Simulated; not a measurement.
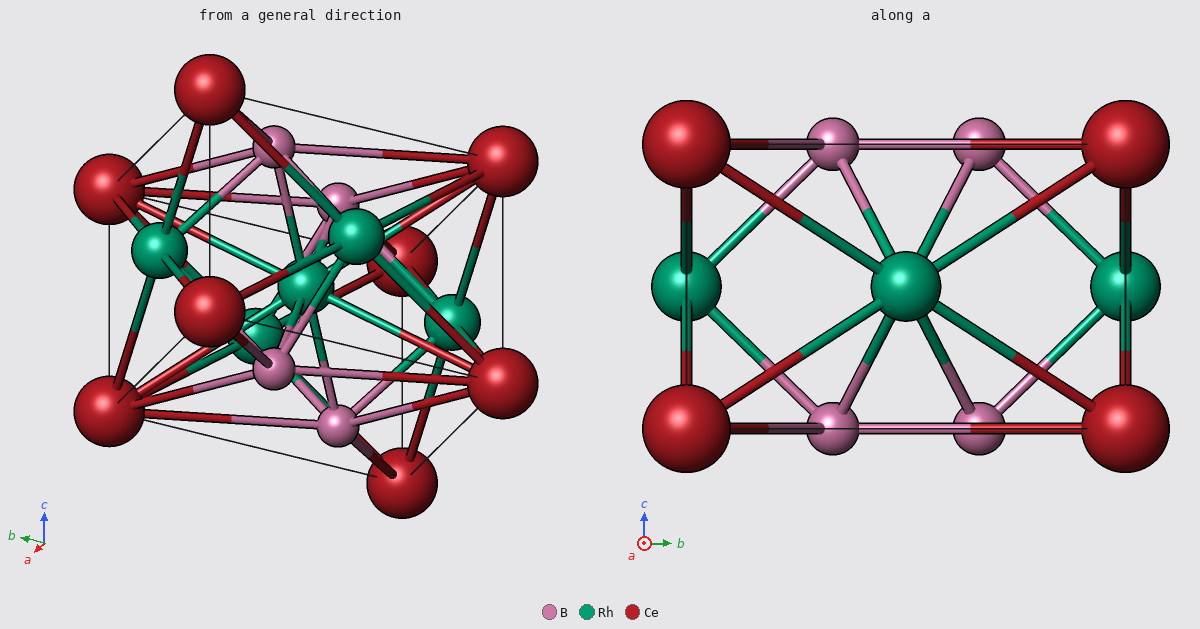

Ball-and-stick drawing of the structure, looking from a general direction and along the a axis. Thin lines show the conventional unit cell, with boundary atoms drawn in all their periodic places.

Cell parameters: a = 5.547 Å, b = 5.547 Å, c = 3.112 Å, α = 90.00°, β = 90.00°, γ = 120.00°.

Sticks mark B–Ce up to 3.74 Å, B–Rh up to 2.81 Å, Ce–Rh up to 3.58 Å (cut-off distances).

Q: What composition does the cell have?

A: CeB2Rh3. The cell holds 1 Ce, 2 B, 3 Rh, counting shared atoms by their share.

Q: What space-group symmetry does the structure have?

A: P6/mmm (No. 191), with B on 2c, Rh on 3g and Ce on 1a.

Q: Which known structure type is this?

A: CeCo₃B₂ type.

Q: What extended units do the bonds make?

A: The bonds build a three-dimensional framework.

The geometry is that of a structure as deposited in the Crystallography Open Database, scaled to 102.7 % of the listed volume, without relaxation. It went into a calculation with the program.

At this level of theory the cell isn't at rest (stretched, at -6 GPa), so its distances can differ from those at equilibrium, the more so the softer the solid.

The run behind this (6 atoms in its input) took 49 s of wall time on one thread (processor not recorded). The program was a development build.
